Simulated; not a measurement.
Mg15CdO16 (cell with a defect)

Input

```
crystal:
  lattice:
    - [-4.2535896556, 4.2535896556, -4.2535896556]
    - [4.2535896556, 4.2535896556, 4.2535896556]
    - [4.2535896556, -4.2535896556, -4.2535896556]
  atoms:
    - { symbol: Cd, position: [0.2570766953, 0.7578812979, 0.0056475575] }
    - { symbol: Mg, position: [0.0, 0.0, 0.0] }
    - { symbol: Mg, position: [0.5, 0.75, 0.75] }
    - { symbol: Mg, position: [0.75, 0.25, 0.0] }
    - { symbol: Mg, position: [0.25, 0.0, 0.75] }
    - { symbol: Mg, position: [0.5, 0.5, 0.0] }
    - { symbol: Mg, position: [0.0, 0.25, 0.75] }
    - { symbol: Mg, position: [0.75, 0.75, 0.5] }
    - { symbol: Mg, position: [0.5, 0.0, 0.5] }
    - { symbol: Mg, position: [0.75, 0.5, 0.75] }
    - { symbol: Mg, position: [0.0, 0.75, 0.25] }
    - { symbol: Mg, position: [0.25, 0.25, 0.5] }
    - { symbol: Mg, position: [0.0, 0.5, 0.5] }
    - { symbol: Mg, position: [0.75, 0.0, 0.25] }
    - { symbol: Mg, position: [0.5, 0.25, 0.25] }
    - { symbol: Mg, position: [0.25, 0.5, 0.25] }
    - { symbol: O, position: [0.2470934601, 0.4913855195, 0.748190045] }
    - { symbol: O, position: [0.0128906297, 0.7494491485, 0.7552256056] }
    - { symbol: O, position: [0.5, 0.5, 0.5] }
    - { symbol: O, position: [0.75, 0.0, 0.75] }
    - { symbol: O, position: [0.25, 0.75, 0.5] }
    - { symbol: O, position: [0.5, 0.25, 0.75] }
    - { symbol: O, position: [0.0, 0.0, 0.5] }
    - { symbol: O, position: [0.75, 0.5, 0.25] }
    - { symbol: O, position: [0.49378389, 0.7532479312, 0.2555948315] }
    - { symbol: O, position: [0.75, 0.25, 0.5] }
    - { symbol: O, position: [-0.0098908185, 0.4872603, -9.86283e-05] }
    - { symbol: O, position: [0.2513068666, 0.005118967, 0.2469264165] }
    - { symbol: O, position: [0.0, 0.25, 0.25] }
    - { symbol: O, position: [0.75, 0.75, 0.0] }
    - { symbol: O, position: [0.4951224723, -0.0083765457, -0.0089535731] }
    - { symbol: O, position: [0.25, 0.25, 0.0] }
  host:
    lattice:
      - [0.0, 2.1267948278, 2.1267948278]
      - [2.1267948278, 0.0, 2.1267948278]
      - [2.1267948278, 2.1267948278, 0.0]
    atoms:
      - { symbol: Mg, position: [0.0, 0.0, 0.0] }
      - { symbol: O, position: [0.5, 0.5, 0.5] }
basis:
  ecutwfc: 420
  xc_grid: 2
kpoints:
  mp_grid: { grid: [2, 2, 2], shift: [0.5, 0.5, 0.5] }
hamiltonian:
  xc: pbe
scf:
  occupations: { method: gaussian, width: 0.01 }
output:
  forces: true
  stress: false
  eigenvalues: true
  charged_corrections:
    defect_position: [0.25, 0.75, 0.0]
    epsilon: [[11.1915, 0.0, 0.0], [0.0, 11.1915, 0.0], [0.0, 0.0, 11.1915]]
  write_density: true
  write_potential: true
  elf: true
  volumetric_format: npy
relax:
  adjacent_minimum: "off"
  f_tol: 0.025
  max_steps: 45
```

Command:

```sh
dft run input.yaml --threads 4 --pin off --max-ram 10240MiB --backend cpu --events-out ev --progress --plain --runs-dir out
```

The fields are those of the run's last geometry, not of the input's.

The calculation used DFT PBE, scalar-relativistic, plane waves, PAW.

Core electrons are frozen (PAW), and the valence fields are smoothed inside the atomic spheres.

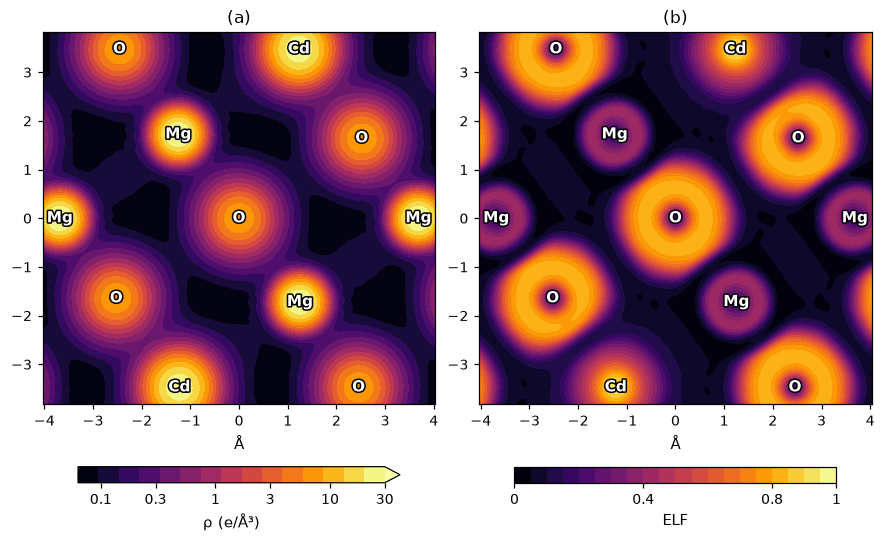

Figure 1. (a) valence electron density; (b) electron localisation function on the (11̄0) plane of the calculation cell.

Q: What do the fields say about this system?

A: The section cuts through Cd, Mg and O sites. Mg–O (2.01 Å): the density is about 0.4 e/Å³ at the midpoint; the ELF peaks at about 0.85 in the valence shell of O, 0.6 Å from its nucleus, and is about 0.30 at the midpoint; a closed-shell, largely ionic contact. Cd–O (2.24 Å): ρ at the midpoint is about 0.46 e/Å³; the ELF peaks at about 0.80 in the valence shell of O, 0.6 Å from its nucleus, and drops to about 0.10 between the two atoms: no shared electron pair shows on this line. Mg–O (2.13 Å): the density is about 0.32 e/Å³ at the midpoint; the ELF peaks at about 0.85 in the valence shell of O, 0.6 Å from its nucleus, and is about 0.35 at the midpoint (a closed-shell, largely ionic contact). Between the atoms the lowest density in this plane is 0.06 e/Å³. The features right at Cd lie inside the PAW spheres, where the map follows smoothed inner orbitals and isn't to be read closely.

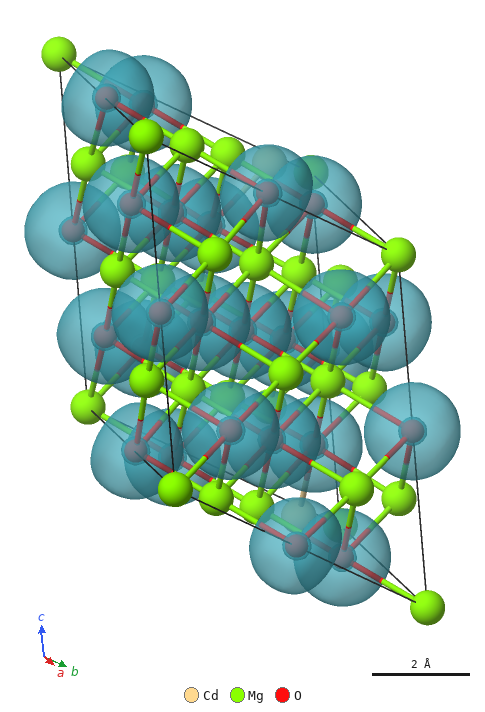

Figure 2. Isosurface of the ELF at 0.6 (cyan), seen slightly off an axis. Only the valence region is drawn (cores and ρ < 0.01 e/Å³ removed). Sticks mark near contacts.

Q: Identify the bonds, lone pairs and shells in this picture.

A: The ELF exceeds this value in 16 regions wrapped around O (the valence shell of each), counted in one cell of 32 atoms. Any copies at cell faces, edges or corners count once.

Q: Metal or insulator at this level of theory?

A: It is gapped, with a Kohn–Sham gap of 5.1 eV on the k-point mesh, an upper bound to the gap of this method.

Run time: the PBE relaxation behind this (32 atoms in its input) needed 62 s on 4 threads of Intel Xeon at 2.5 GHz (Skylake/Cascade Lake), with a peak memory of 1.2 GiB. The machine was shared with other jobs. The program was a development build.
